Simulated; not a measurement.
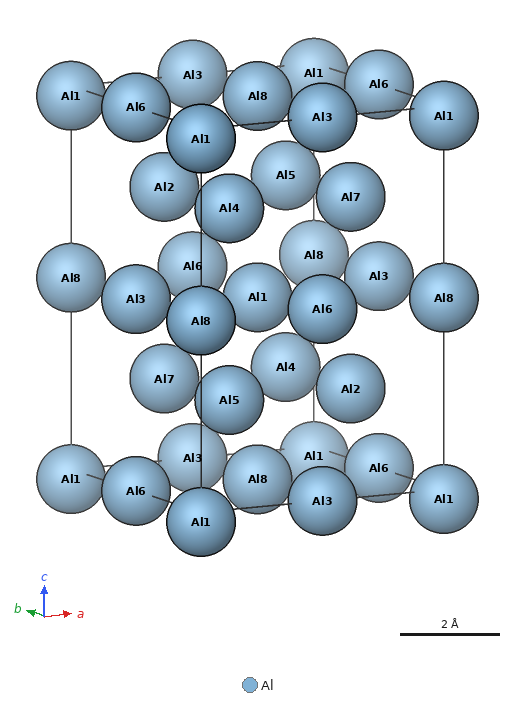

*The structure as given in the input (spheres-only view of the cell 2 times as large as that of the calculation, set on its symmetry axes, seen at an oblique angle; atoms are numbered from 1 in the order of the input). An atom can appear more than once, as a periodic image.*

Single-point calculation of Al

The run: single-point calculation of Al (8 atoms in the cell). Method and program: DFT PBEsol+D3(BJ), scalar-relativistic, plane waves, PAW, no spin polarisation.

The structure derives from an entry of the Crystallography Open Database. It belongs to a series of runs on one base structure; here: atom 1 (Al) moved -0.200 A along Cartesian [0 1 0]. Figures and captions count atoms from 1; the log counts them from 0 in places.

**The program's output**
```
Engine: dft, x86_64-unknown-linux-gnu
Pseudopotentials: kind: paw
Pseudopotential: Al, paw, valence charge 3, recommended cutoff 420 eV (normal), Al.paw
Functional definition: PBEsol
  exchange = pbesol_x
  correlation = pbesol_c
Crystal: 8 atoms, lattice volume = 124.439 Å³
Basis set: ecut = 420 eV, 2421 PW (Γ), exchange–correlation on 80×80×80 points (8 copies of the dense FFT grid, shifted against one another)
Bands: 20, of which v1, the nominal top of the filled ones, is band 12 counted from 1 (11 counted from 0)
Symmetry: 8 space group operations
Space group: I4mm (ITA 107), of the structure as read, at distance tolerance 5.0e-5 Å
k-points: 244 of 2744 (time reversal used)
Non-local potential: Al, projectors of the file, l = 0: 2, l = 1: 2, l = 2: 1
PAW form: soft (Blöchl's): semilocal exchange-correlation on the pseudo side does not see the compensation charge
PAW frozen core: Al, regenerated for the run's functional, and the local potential with it (the file was generated under x = pbe(κ = 0.804, μ = 0.2195149727645171), c = pbe(β = 0.06672455060314922))
PAW one-centre angular grid: Al, 110 points (default); XC on 64 Gauss nodes
Initial density: superposition of atomic densities (neutral atoms: chi_scale 0, normalization atom), corrected by the library's trained network
Initial wavefunctions: pseudopotential atomic-orbital guess
Functional: x = pbesol(κ = 0.804, μ = 0.12345679012345678), c = pbesol(β = 0.046)
SCF iter   1: F=—  HF=-4198.931997 eV  |F-HF|=—  |Δ(HF+E_count)|=         —  Δρ=8.61e-4  dr2=5.83e-4  ethr=1.77e-3  ⟨swp⟩=6.7  Hψ=28213  notcnv=0  defer=1
preconditioner: auto → Kerker (q_TF=auto, 2.074 Å⁻¹)  [metal: Δε(μ)=0.003 eV  Ē_g=7.046 eV  σ=0.150 eV  W_gap=0.01  n_scr=14 (ndim 8)  ℏωp=16.3 eV  f_vac=0.000  D(μ)=3.36/eV (n_scr^D=14)]
SCF iter   2: F=—  HF=-4198.932174 eV  |F-HF|=—  |Δ(HF+E_count)|=   1.77e-4  Δρ=5.01e-4  dr2=1.96e-4  ethr=2.43e-6  ⟨swp⟩=1.9  Hψ=8311  notcnv=0  defer=4
SCF iter   3: F=—  HF=-4198.932184 eV  |F-HF|=—  |Δ(HF+E_count)|=   9.74e-6  Δρ=4.72e-5  dr2=3.10e-6  ethr=8.16e-7  ⟨swp⟩=1.0  Hψ=4395  notcnv=0  defer=4
SCF iter   4: F=—  HF=-4198.932287 eV  |F-HF|=—  |Δ(HF+E_count)|=   1.03e-4  Δρ=1.81e-5  dr2=3.12e-7  ethr=1.29e-8  ⟨swp⟩=2.0  Hψ=6564  notcnv=0  defer=4
iter 5 did not close the SCF: its close was put off for the readings that it lacked (scf_convergence_deferred on its scf_iter line)
SCF iter   5: F=-4198.932287 eV  HF=-4198.932287 eV  |F-HF|=1.03e-9  |Δ(HF+E_count)|=   1.09e-7  Δρ=1.72e-6  dr2=3.25e-9  ethr=1.30e-9  ⟨swp⟩=2.2  Hψ=7405  notcnv=0  defer=4
SCF iter   6: F=-4198.932287 eV  HF=-4198.932287 eV  |F-HF|=7.19e-11  |Δ(HF+E_count)|=  8.38e-10  Δρ=3.16e-7  dr2=1.46e-10  ethr=1.36e-11  ⟨swp⟩=7.7  Hψ=24619  notcnv=0
SCF 1 converged in 6 iterations: F = -4198.932287 eV  dr2 = 1.46e-10
  greatest PAW one-centre occupation: 0.452 electrons in one spin orbital (limit 2), on the Al atom at site 0 (counted from 0), in its partial waves of l = 0
```

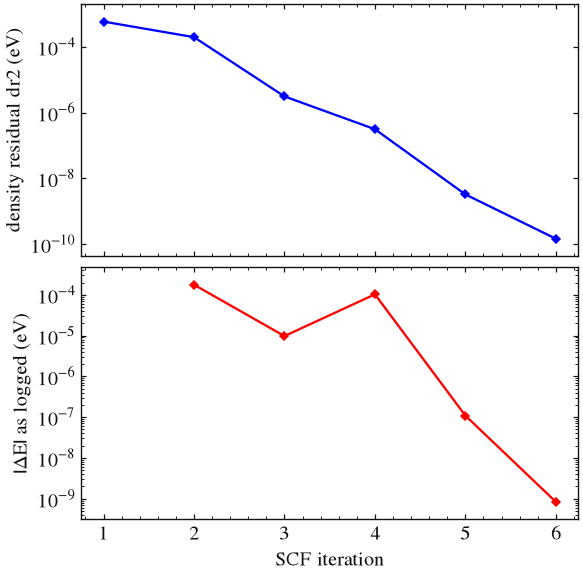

*Convergence of the self-consistent field: density residual dr2 and size of the energy change against the SCF iteration.*

The residual falls at every step.

```
SCF converged after 6 iterations
Free energy (F): -4198.932287 eV
Harris-Foulkes:  -4198.932287 eV  (|F-HF|=7.19e-11)
Internal energy: -4198.894463 eV  (E = F + TS)
E sigma→0 (E₀):  -4198.913375 eV
Entropy (-TS):   -0.037823 eV (-4.728 meV/atom)
Fermi energy:    8.507949 eV
--- Per-component energies (eV) ---
  E_band       = 94.043390
  E_kinetic    = 190.299162
  E_local      = 84.245175  (includes V_loc(G=0)·N_el)
  E_nonlocal   = 84.073321
  E_hartree    = 1.268447
  E_xc         = -318.456030
  E_vxc        = -237.390073  (∫ρ·V_xc dr)
  E_paw        = -3638.591273  (= ΣΔE_a)
  E_vpaw       = -29.721056  (= ΣTr[D̂ρ^β])
  E_aug_tail   = -0.000020  (compensation charges beyond the density's cutoff)
  E_ewald      = -599.189147
  E_disp       = -2.697212  (pairwise vdW)
  E_core_change = 0.153112  (= ΣΔE_core)
  E_smearing   = -0.037823  (= −TS)
  E_closure    = 0.000000  (closes the sum)
  Σ components = -4198.932287   (vs F -4198.932287, Δ=0.00e0)
--- Forces (eV/Å), atoms counted from 1 ---
  atom   1  Al     0.00000000     1.13694870     0.00000000
  atom   2  Al     0.34541072    -0.30457098     0.00000000
  atom   3  Al    -0.00000000     0.05694654     0.00000000
  atom   4  Al     0.00000000    -0.30457098    -0.34541072
  atom   5  Al     0.00000000    -0.30457098     0.34541072
  atom   6  Al    -0.00000000     0.05694654    -0.00000000
  atom   7  Al    -0.34541072    -0.30457098     0.00000000
  atom   8  Al     0.00000000    -0.03255772     0.00000000
  max |Σ_I F_I| component: 1.33e-7 eV/Å
--- Stress (GPa, compression-positive) ---
        0.421231      -0.000000       0.000000
       -0.000000       0.521460       0.000000
        0.000000       0.000000       0.421231
  P = ⅓ Tr σ = 0.4546 GPa (4.546 kbar)
--- Band table (eV; the first three rows and the last of 244) ---
  k-point 0: bands = ["-3.0352", "3.5581", "3.6469", "3.6469", "3.6700", "4.0625", "4.0630", "4.0630", "4.1416", "5.4650", "5.4650", "5.4762", "6.8699", "6.8786", "6.9047", "13.7103", "13.7103", "13.7431", "14.3485", "14.3586"]
  k-point 1: bands = ["-2.9992", "2.8830", "3.4669", "3.5074", "3.5687", "4.2112", "4.2665", "4.3135", "4.8839", "5.2319", "5.2572", "5.3007", "7.1216", "7.1548", "7.2039", "13.0354", "13.1002", "13.1889", "14.3642", "14.4098"]
  k-point 2: bands = ["-2.8914", "2.0405", "3.2699", "3.3174", "3.3748", "4.5841", "4.6151", "4.6885", "4.8180", "4.8947", "4.9341", "5.9294", "7.7094", "7.7546", "7.8164", "12.1223", "12.1857", "12.2638", "14.4540", "14.5004"]
  k-point 243: bands = ["-0.8365", "-0.5742", "1.5925", "1.5925", "1.5974", "1.6089", "7.4233", "7.4233", "7.7408", "7.7408", "8.5221", "8.5554", "9.7289", "9.7502", "9.7502", "9.7543", "9.9381", "9.9843", "11.4176", "11.4258"]
```

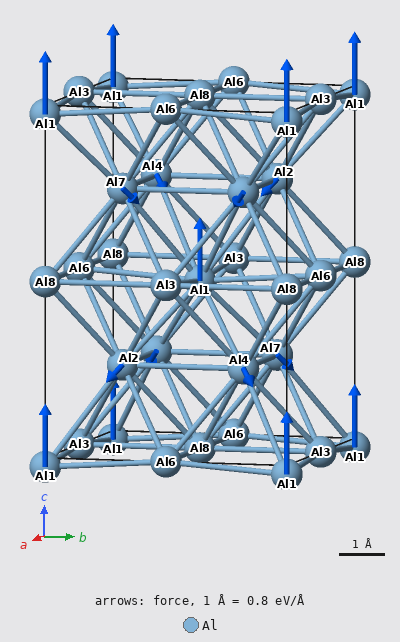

*Forces on the atoms as blue arrows (ball-and-stick view of the cell 2 times as large as that of the calculation, set on its symmetry axes, seen slightly off an axis; atoms are numbered from 1 in the order of the input); the smallest are left out.*

The largest act on Al1 (1.14 eV/Å); Al2, Al4, Al5, Al7 (0.46 eV/Å). The geometry is not a stationary point of this energy.

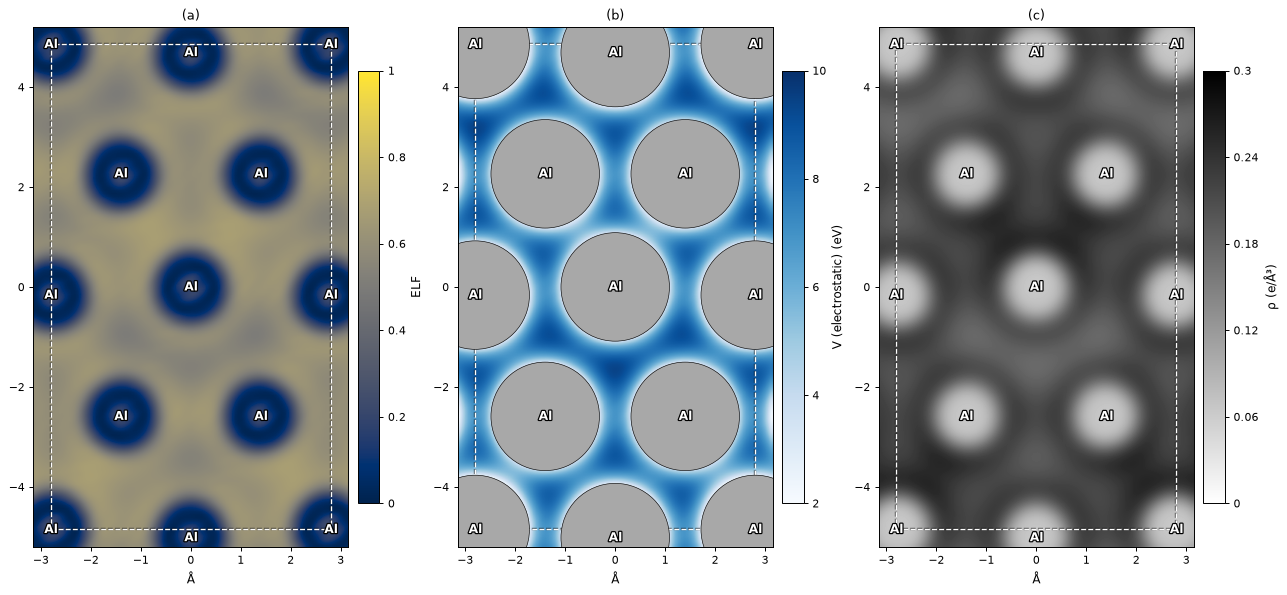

*(a) electron localisation function; (b) electrostatic potential (local pseudopotential plus Hartree) felt by an electron; (c) valence charge density (pseudo) on the (011) plane of the conventional cell. Grey discs, where drawn, cover atomic cores.*

The section cuts through Al sites. Al–Al (2.66 Å): the density is about 0.25 e/Å³ at the midpoint; the ELF peaks at about 0.70 between the atoms. Al–Al (2.81 Å): the density is about 0.22 e/Å³ at the midpoint; the ELF peaks at about 0.65 between the atoms. Al–Al (2.95 Å): the density is about 0.19 e/Å³ at the midpoint; the ELF is about 0.55 at the midpoint, which marks nearly free electrons, as in a simple metal. Away from the nuclei the density in this plane falls to 0.18 e/Å³ at its lowest. Outside the cores the potential energy rises away from the atoms and is highest about 1.7 Å from the nearest atoms; outside the discs it spans about 6 eV, and its zero is arbitrary. The plotted fields are those of the smooth pseudo-waves, so they aren't physical inside the PAW spheres.

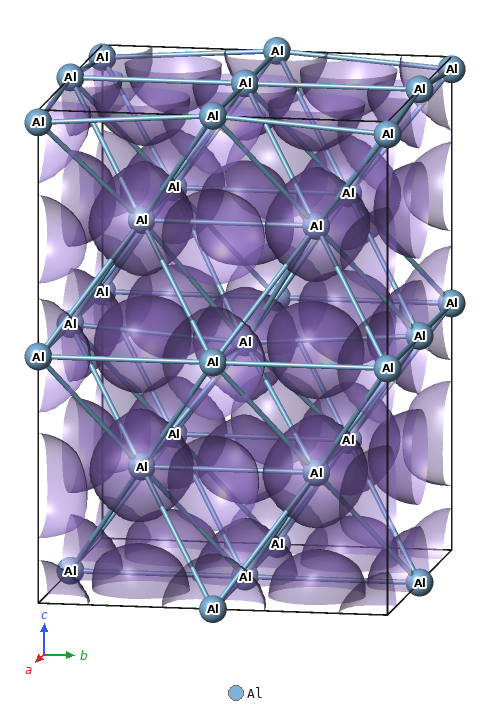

*Isosurface of the ELF at 0.45 (purple), seen slightly off an axis. Core shells and regions of very low density are left out. Sticks mark near contacts. The outline is the cell set on symmetry axes.*

Profiles from the grid: Al–Al (2.66 Å): the ELF peaks at about 0.70 between the atoms. Al–Al (2.80 Å): the ELF peaks at about 0.65 between the atoms.

This output came from the following input.

**Input**
```yaml
crystal:
  lattice:
    - [-3.962555228, 3.962555228, 0.0]
    - [-3.962555228, 0.0, 3.962555228]
    - [0.0, 3.962555228, 3.962555228]
  atoms:
    - { symbol: Al, position: [-0.0252362413, 0.0252362413, -0.0252362413] }
    - { symbol: Al, position: [0.5, 0.0, 0.0] }
    - { symbol: Al, position: [0.0, 0.5, 0.0] }
    - { symbol: Al, position: [0.0, 0.0, 0.5] }
    - { symbol: Al, position: [0.5, 0.5, 0.0] }
    - { symbol: Al, position: [0.5, 0.0, 0.5] }
    - { symbol: Al, position: [0.0, 0.5, 0.5] }
    - { symbol: Al, position: [0.5, 0.5, 0.5] }
basis:
  ecutwfc: 420
kpoints:
  mp_grid: { grid: [14, 14, 14] }
hamiltonian:
  xc: pbesol
  dispersion: d3bj
scf:
  occupations: { method: gaussian, width: 0.15 }
output:
  forces: true
  stress: true
  eigenvalues: true
  write_density: true
  write_potential: true
  elf: true
  volumetric_format: npy
```

Launched with:
```bash
dft run input.yaml --threads 1 --pin off --max-ram 2560MiB --backend cpu --events-out ev --progress --plain --runs-dir out
```

**Results in brief**

```csv
quantity,value
outcome,converged
space group (tolerance 0.01 Å),I4mm (107)
electrons treated,24
free energy,−4198.9323 eV
Fermi energy,8.508 eV
gap on the k-point mesh,none (metallic)
pressure,0.45 GPa
largest force (length of the vector),1.137 eV/Å
hardware,"1 thread of Intel Xeon (Granite Rapids), 32 GiB of memory available, shared host"
wall time,24 s
peak memory,0.8 GiB
```
